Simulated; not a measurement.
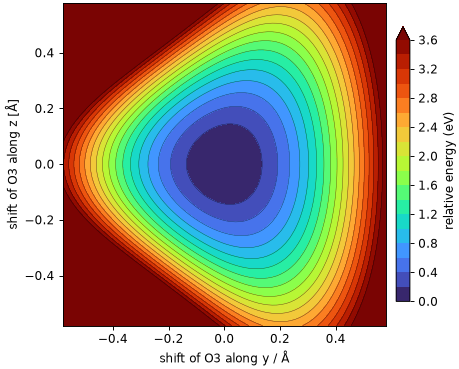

Energy landscape of SiO₂ (P4_2/mnm, No. 136; 6 atoms in the cell). 
- One atom moved over a plane, all else fixed (x along [1 0 0], y along [0 1 0], z along [0 0 1] of the conventional cell).
- First axis: shift of O3 along y. Second axis: shift of O3 along z.
- Nothing is relaxed (all other atoms fixed).
- Grid: 11 × 11 points; 66 points were computed and 55 follow by symmetry.
- All energies are given in eV per cell relative to the lowest grid point.
- The calculation used DFT PBEsol, scalar-relativistic, plane waves, PAW. Settings: cutoff 420 eV, k-mesh 6×6×8 in the order of the run's cell vectors, gaussian smearing 0.05 eV, no spin polarisation.

In the figure: filled contours, one colour for all values above the top of the scale. Between grid points the surface is interpolated. 

Question: Describe this landscape.

Answer: The lowest grid point is at shift of O3 along y = 0.000 Å, shift of O3 along z = 0.000 Å. No other kind of well shows on this grid. The highest grid point, shift of O3 along y = −0.580 Å, shift of O3 along z = −0.580 Å, lies 15.5 eV above the lowest. Near the minimum the well is nearly round, with a curvature of about 20 eV/Å². The gap on the k-mesh is 5.4 eV at the lowest point and runs from 2.3 to 5.4 eV over the map.

Each point was launched as `dft run input.yaml --threads 2 --pin off --max-ram 4096MiB --backend cpu --events-out ev --progress --plain --runs-dir out`. Time for the 66 points that were run: 7.7 min on 2 threads of Arm Neoverse V2, with other jobs on the host.

PAW datasets: the set soft_1.
